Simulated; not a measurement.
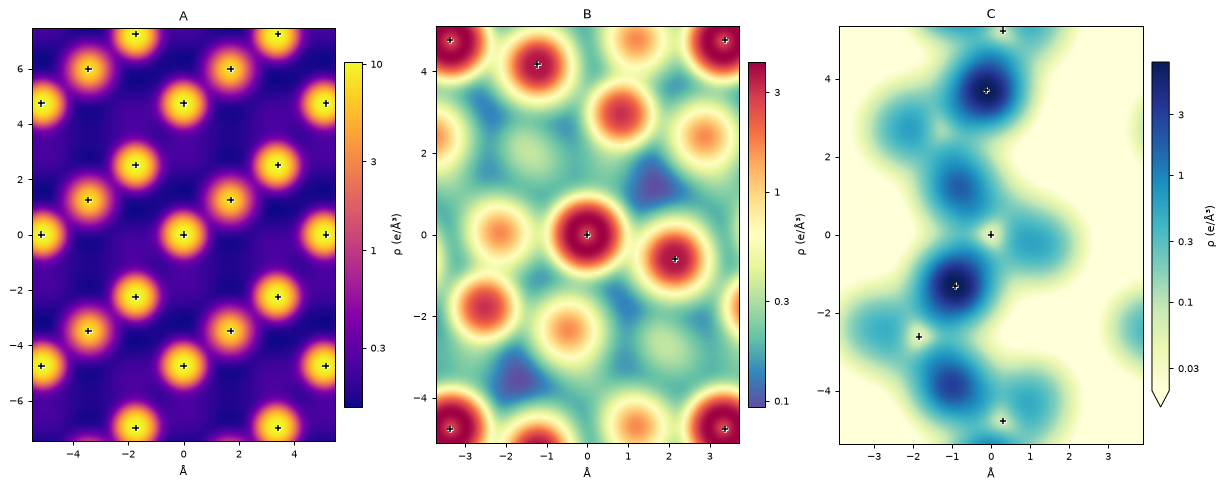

The valence charge density (pseudo) of 3 systems, each on a plane through atoms (crosses mark nuclei in the plane).

Level of theory: DFT, PBE, plane-wave PAW, default files, scalar-relativistic, frozen cores.

System 1: Ti3O, the (100) plane of the conventional cell. Space group P312; a structure from a database of computed crystals, not necessarily the ambient phase; computed without spin polarisation.

System 2: SiO2, the (101) plane of the conventional cell. Space group P2₁3; a structure from a database of computed crystals, not necessarily the ambient phase; computed pressure about 4 GPa in this cell.

```
CELL_PARAMETERS angstrom
7.08175 0.00000 0.00000
0.00000 7.08175 0.00000
0.00000 0.00000 7.08175
ATOMIC_POSITIONS crystal
Si 0.97798 0.52202 0.47798
Si 0.52202 0.47798 0.97798
Si 0.47798 0.97798 0.52202
Si 0.02202 0.02202 0.02202
Si 0.71676 0.78324 0.21676
Si 0.78324 0.21676 0.71676
Si 0.21676 0.71676 0.78324
Si 0.28324 0.28324 0.28324
O 0.86084 0.33646 0.53936
O 0.36084 0.16354 0.46064
O 0.13916 0.83646 0.96064
O 0.16354 0.46064 0.36084
O 0.96064 0.13916 0.83646
O 0.46064 0.36084 0.16354
O 0.33646 0.53936 0.86084
O 0.53936 0.86084 0.33646
O 0.15244 0.15244 0.15244
O 0.34756 0.84756 0.65244
O 0.65244 0.34756 0.84756
O 0.84756 0.65244 0.34756
O 0.63916 0.66354 0.03936
O 0.03936 0.63916 0.66354
O 0.66354 0.03936 0.63916
O 0.83646 0.96064 0.13916
```

System 3: Zr3N4, the (110) plane of the conventional cell. Space group I-43d; computed pressure about 4 GPa in this cell.

Which map belongs to which system?

Answer. Panel A is system 1, Ti3O: the plane holds Ti and O. Ti–O (2.11 Å): ρ at the midpoint is about 0.45 e/Å³. Panel B is system 3, Zr3N4: the plane holds Zr and N. Zr–N (2.23 Å): the density is about 0.55 e/Å³ at the midpoint. Panel C is system 2, SiO2: the plane holds Si and O. Si–O (1.60 Å): ρ at the midpoint is about 1.3 e/Å³.

Time and hardware: 3 timed runs behind this (inputs of 14 to 24 atoms) took 9.8 s to 3.6 min of wall time each, on one thread of AMD EPYC 9R14 (Zen 4). Launch command: `dft run input.yaml --threads 1 --pin off --max-ram 3072MiB --backend cpu --events-out ev --progress --plain --runs-dir out`. The hosts were shared with other jobs. The program was a development build.
